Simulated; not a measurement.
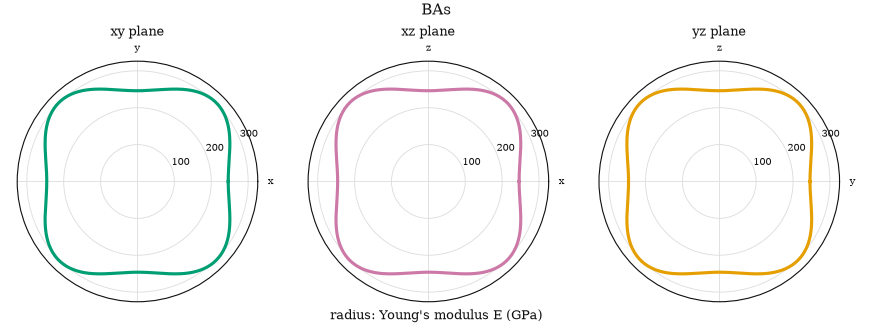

How it was computed, with an electronic-structure code: all-electron LAPW DFT, no spin polarisation; elastic constants in Voigt order on the axes of the given cell. Level: PBEsol.

| setting | value |
| --- | --- |
| k mesh | 7×7×7 |
| occupations | Fermi–Dirac |
| smearing width | 0.05 eV |
| potentials | all electron LAPW, scalar relativistic |
| wave cutoff | 338.9 eV |
| density cutoff | 1356 eV |
| program settings | basis error eV/atom 0.001 |

The given structure:
```
CELL_PARAMETERS angstrom
0.00000 2.38850 2.38850
2.38850 0.00000 2.38850
2.38850 2.38850 0.00000
ATOMIC_POSITIONS crystal
As 0.75000 0.75000 0.75000
B 0.00000 0.00000 0.00000
```

Caption: Young's modulus as a function of direction in the xy, xz and yz planes for BAs, space group F-43m (No. 216).

Over all directions E runs from 246 to 327 GPa, a ratio of 1.33. E is 246 GPa along x, y and z alike, and 327 GPa along the body diagonal x + y + z. The Hill averages are K = 137 GPa and G = 128 GPa; K/G = 1.07.

Cost: the PBEsol elastic-constant run behind this (2 atoms in its input) took 1.8 min on one thread of Arm Neoverse V1, with a peak memory of 0.31 GiB. The host was shared, so the time is rough. The program was a development build.
